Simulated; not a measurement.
# Energy of TiO$_{2}$ along an even scaling of the cell

System: TiO$_{2}$ (Pnma, 12 atoms in the cell).
Method: Kohn-Sham DFT of a periodic cell, PBE, built-in PAW, no spin polarisation.

The 6 runs differ only in the geometry, by an even scaling of the cell at fixed fractional positions. The structure derives from an entry of the Crystallography Open Database.

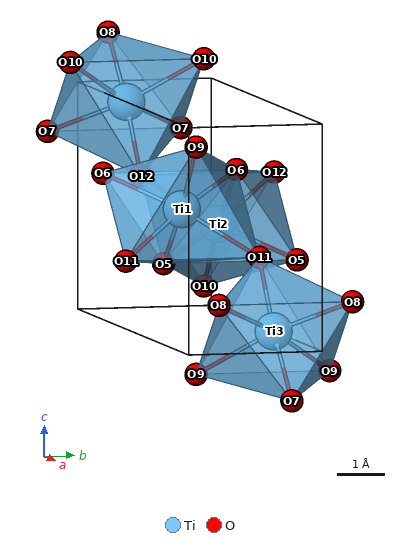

Figure 1. The structure of run 4 (polyhedral view of the cell of the calculation, seen slightly off an axis; polyhedra are completed across the faces of the cell; atoms are numbered from 1 in the order of the input).

**Input of run 4**
```yaml
crystal:
  lattice:
    - [9.459, 0.0, 0.0]
    - [0.0, 2.9585, 0.0]
    - [0.0, 0.0, 4.9022]
  atoms:
    - { symbol: Ti, position: [0.6369, 0.25, 0.56463] }
    - { symbol: Ti, position: [0.3631, 0.75, 0.43537] }
    - { symbol: Ti, position: [0.8631, 0.75, 0.06463] }
    - { symbol: Ti, position: [0.1369, 0.25, 0.93537] }
    - { symbol: O, position: [0.4724, 0.25, 0.2916] }
    - { symbol: O, position: [0.5276, 0.75, 0.7084] }
    - { symbol: O, position: [0.0276, 0.75, 0.7916] }
    - { symbol: O, position: [0.9724, 0.25, 0.2084] }
    - { symbol: O, position: [0.7663, 0.25, 0.8635] }
    - { symbol: O, position: [0.2337, 0.75, 0.1365] }
    - { symbol: O, position: [0.7337, 0.75, 0.3635] }
    - { symbol: O, position: [0.2663, 0.25, 0.6365] }
hamiltonian:
  xc: pbe
  pseudopotentials: { kind: paw }
kpoints:
  mp_grid: { grid: [3, 9, 6] }
scf:
  occupations: { method: fermi_dirac, width: 0.05 }
output:
  forces: true
  stress: true
  eigenvalues: true
```

Command:
```bash
dft run input.yaml --threads 4 --pin off --max-ram 11264MiB --backend cpu --events-out ev --progress --plain --runs-dir out
```

Run 5 differs from it as follows:
```diff
-    - [9.459, 0.0, 0.0]
-    - [0.0, 2.9585, 0.0]
-    - [0.0, 0.0, 4.9022]
+    - [9.5216442097, 0.0, 0.0]
+    - [0.0, 2.9780932862, 0.0]
+    - [0.0, 0.0, 4.9346658468]
```

**Results, with one run withheld**

| run | volume per atom (Å³) | free energy per atom, from the lowest run given (meV) | pressure (GPa) | gap on the mesh (eV) |
| --- | --- | --- | --- | --- |
| 1 | 10.746 | 36.74 | 16.43 | 2.65 |
| 2 | 10.975 | 17.29 | 10.93 | 2.59 |
| 3 | 11.203 | 5.31 | 5.98 | 2.54 |
| 4 | 11.432 | 0.00 | 1.52 | 2.48 |
| 5 | 11.661 | ? | ? | ? |
| 6 | 11.889 | 6.93 | −6.10 | 2.38 |

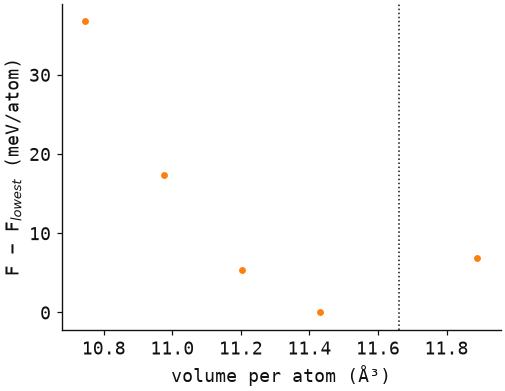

Figure 2. Free energy per atom of the runs given; the dotted line marks run 5.

Fit the runs given and predict run 5.

A cubic polynomial in V^(−2/3) (the Birch–Murnaghan form), fitted to the 5 runs given, misses them by at most 0.01 meV per atom. With x = V^(−2/3) − 0.19932 Å⁻², it reads F = 4.0978 + 2790.7 x + 4.3329e+05 x² + 1.4686e+05 x³ (meV per atom). At run 5 it gives 0.74 meV per atom, and the run itself gives 0.74. The slope of the fit gives a pressure −dF/dV of −2.50 GPa there, and the run prints −2.49 GPa. The fit has its minimum at 11.516 Å³ per atom, where V d²F/dV² gives 205 GPa. Cell shape and fractional positions are held, so this is the stiffness under even scaling; the relaxed bulk modulus wasn't computed. The gap on the mesh goes, without turning, from 2.65 eV in run 1 to 2.38 eV in run 6; run 5 has 2.43 eV. These are gaps of this functional on this mesh, which can miss the band edges; they aren't the measured gap.

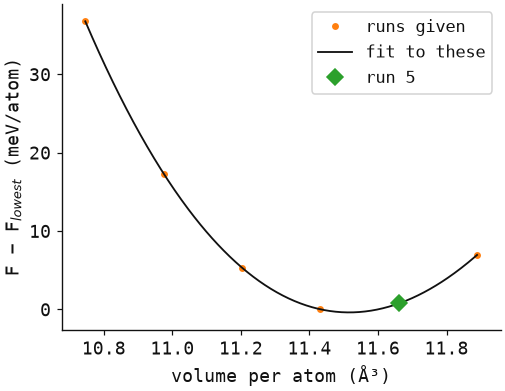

Figure 3. The fit and the withheld run.

**Output, shortened to warnings, some set-up lines, iterations and results (run 5)**
```
Basis set: ecut = 420 eV, 2723 PW (Γ), exchange–correlation on 128×40×72 points (8 copies of the dense FFT grid, shifted against one another)
Symmetry: 8 space group operations
k-points: 40 of 162
Initial density: superposition of atomic densities (neutral atoms: chi_scale 0, normalization atom), corrected by the library's trained network
[...]
SCF iter   1: F=—  HF=-14554.281147 eV  |F-HF|=—  |Δ(HF+E_count)|=         —  Δρ=3.11e-3  dr2=6.82e-3  ethr=1.77e-3  ⟨swp⟩=5.0  Hψ=9189  notcnv=0
SCF iter   2: F=—  HF=-14554.283585 eV  |F-HF|=—  |Δ(HF+E_count)|=   2.44e-3  Δρ=1.75e-3  dr2=1.81e-3  ethr=7.10e-6  ⟨swp⟩=2.0  Hψ=3657  notcnv=0  defer=5
SCF iter   3: F=—  HF=-14554.284329 eV  |F-HF|=—  |Δ(HF+E_count)|=   7.45e-4  Δρ=9.31e-4  dr2=7.70e-4  ethr=1.88e-6  ⟨swp⟩=2.0  Hψ=3261  notcnv=0  defer=5
SCF iter   4: F=—  HF=-14554.284630 eV  |F-HF|=—  |Δ(HF+E_count)|=   3.01e-4  Δρ=1.95e-4  dr2=5.82e-5  ethr=8.02e-7  ⟨swp⟩=2.0  Hψ=3119  notcnv=0  defer=5
SCF iter   5: F=—  HF=-14554.284763 eV  |F-HF|=—  |Δ(HF+E_count)|=   1.33e-4  Δρ=1.07e-4  dr2=1.53e-5  ethr=6.07e-8  ⟨swp⟩=2.0  Hψ=3239  notcnv=0  defer=5
SCF iter   6: F=—  HF=-14554.284774 eV  |F-HF|=—  |Δ(HF+E_count)|=   1.18e-5  Δρ=4.29e-5  dr2=3.55e-6  ethr=1.60e-8  ⟨swp⟩=2.0  Hψ=3199  notcnv=0  defer=5
SCF iter   7: F=—  HF=-14554.284777 eV  |F-HF|=—  |Δ(HF+E_count)|=   2.35e-6  Δρ=1.35e-5  dr2=3.49e-7  ethr=3.70e-9  ⟨swp⟩=2.0  Hψ=3155  notcnv=0  defer=5
SCF iter   8: F=-14554.284777 eV  HF=-14554.284777 eV  |F-HF|=1.41e-8  |Δ(HF+E_count)|=   3.68e-7  Δρ=3.50e-6  dr2=2.75e-8  ethr=1.04e-10  ⟨swp⟩=8.6  Hψ=9128  notcnv=0
SCF 1 converged in 8 iterations: F = -14554.284777 eV  dr2 = 2.75e-8
SCF converged after 8 iterations
Free energy (F): -14554.284777 eV
Harris-Foulkes:  -14554.284777 eV  (|F-HF|=1.41e-8)
Internal energy: -14554.284777 eV  (E = F + TS)
E sigma→0 (E₀):  -14554.284777 eV
Fermi energy:    8.180893 eV
--- Per-component energies (eV) ---
  E_band       = -948.451011
  E_kinetic    = 2484.790742
  E_local      = -7412.717551  (includes V_loc(G=0)·N_el)
  E_nonlocal   = 393.015695
  E_hartree    = 2890.737977
  E_xc         = -983.428663
  E_vxc        = -1245.182091  (∫ρ·V_xc dr)
  E_paw        = -5442.517504  (= ΣΔE_a)
  E_vpaw       = -949.844398  (= ΣTr[D̂ρ^β])
  E_aug_tail   = 0.020346  (compensation charges beyond the density's cutoff)
  E_ewald      = -6484.185819
  E_smearing   = -0.000000  (= −TS)
  E_closure    = 0.000000  (closes the sum)
  Σ components = -14554.284777   (vs F -14554.284777, Δ=0.00e0)
--- Forces (eV/Å), atoms counted from 1 ---
  atom   1  Ti    -0.24601529     0.00000000     0.23775722
  atom   2  Ti     0.24601529     0.00000000    -0.23775722
  atom   3  Ti     0.24601529     0.00000000     0.23775722
  atom   4  Ti    -0.24601529     0.00000000    -0.23775722
  atom   5  O     -0.28900110     0.00000000     0.52473017
  atom   6  O      0.28900110     0.00000000    -0.52473017
  atom   7  O      0.28900110     0.00000000     0.52473017
  atom   8  O     -0.28900110     0.00000000    -0.52473017
  atom   9  O      0.05752238     0.00000000    -0.00939345
  atom  10  O     -0.05752238     0.00000000     0.00939345
  atom  11  O     -0.05752238     0.00000000    -0.00939345
  atom  12  O      0.05752238     0.00000000     0.00939345
  max |Σ_I F_I| component: 4.16e-17 eV/Å
--- Stress (GPa, compression-positive) ---
       -2.649652       0.000000       0.000000
        0.000000      -2.528004       0.000000
        0.000000       0.000000      -2.298042
  P = ⅓ Tr σ = -2.4919 GPa (-24.919 kbar)
```

Time and hardware: 6 timed runs behind this (PBE single point; inputs of 12 atoms) took 5.2 to 6.4 s of wall time each (median 5.5 s), on 4 threads of Arm Neoverse V1. The hosts were shared, so the times are rough. The program was a development build.
